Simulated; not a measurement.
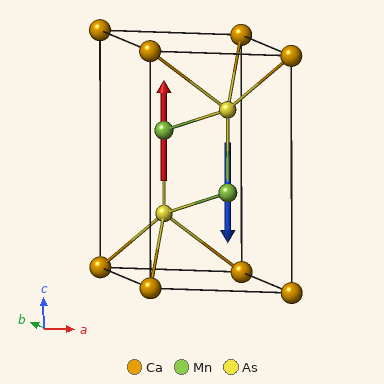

This ball-and-stick model is shown slightly off an axis. One simulation cell is framed, with atoms on its boundary repeated. Arrows are the site magnetic moments above 0.25 μB (those induced on non-metal atoms are left out); longer means larger, and red and blue are up and down (without spin-orbit coupling the axis itself is arbitrary).

This is the state reached for CaMn$_{2}$As$_{2}$. Results below were computed with DFT PBE, scalar-relativistic, plane waves, PAW; the settings were plane-wave cutoff 420 eV, an 8×8×4 grid in reciprocal space, Gaussian smearing of 0.05 eV, collinear spins.

What do the arrows say about the order?

Antiferromagnetic (within this cell). Site moments: 1 Mn +3.5 μB and 1 Mn −3.5 μB. The net spin moment of the whole cell is 0.0 μB.

The model was built from a structure listed in the Materials Project. The cell was then strained or its atoms displaced on purpose. It was run through an electronic-structure code as a DFT input.

The PBE single point behind this (5 atoms in its input) took 69 s (wall time) on 4 threads of Arm Neoverse V1, with a peak memory of 1.1 GiB. The host was shared with other jobs. The program was a development build.
